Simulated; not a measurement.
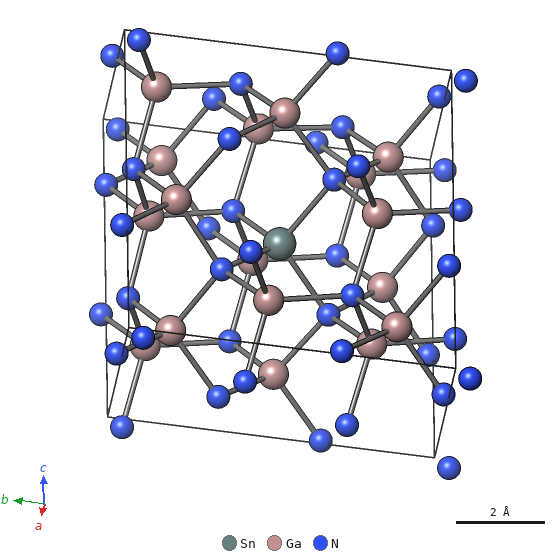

The image is a ball-and-stick drawing of a crystal, viewed from a general direction. The supercell is outlined; an atom on or near a face, edge or corner is repeated at each equivalent position. The host is GaN, in a cell of 36 sites, and the cell carries a charge of +1.

Q: What imperfection does the supercell contain?

A: Tin on a gallium site (a substitutional impurity). It is bonded to four N in a tetrahedral arrangement at about 2.1 Å.

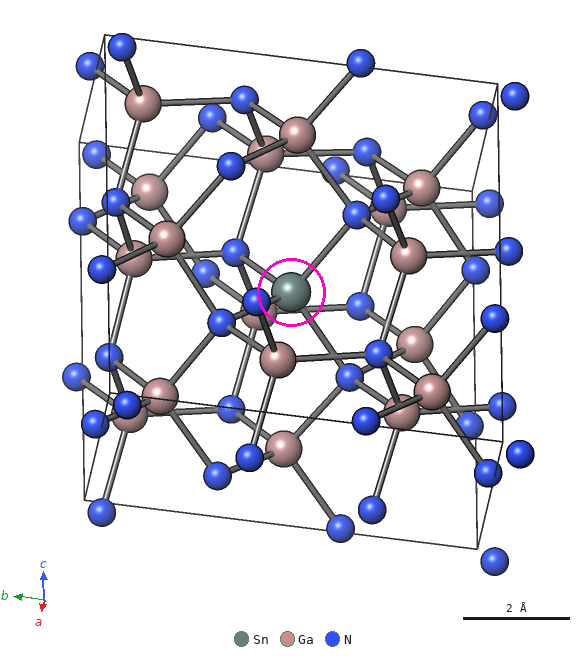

The same cell with a ring at the defect's site.

The atoms were relaxed in the host's cell with the program, DFT PBE, scalar-relativistic, plane waves, PAW.

The PBE relaxation behind this (36 atoms in its input) took 26 s of wall time on 8 threads of Arm Neoverse V1, with a peak memory of 1.2 GiB. The machine was shared with other jobs. The program was a development build.
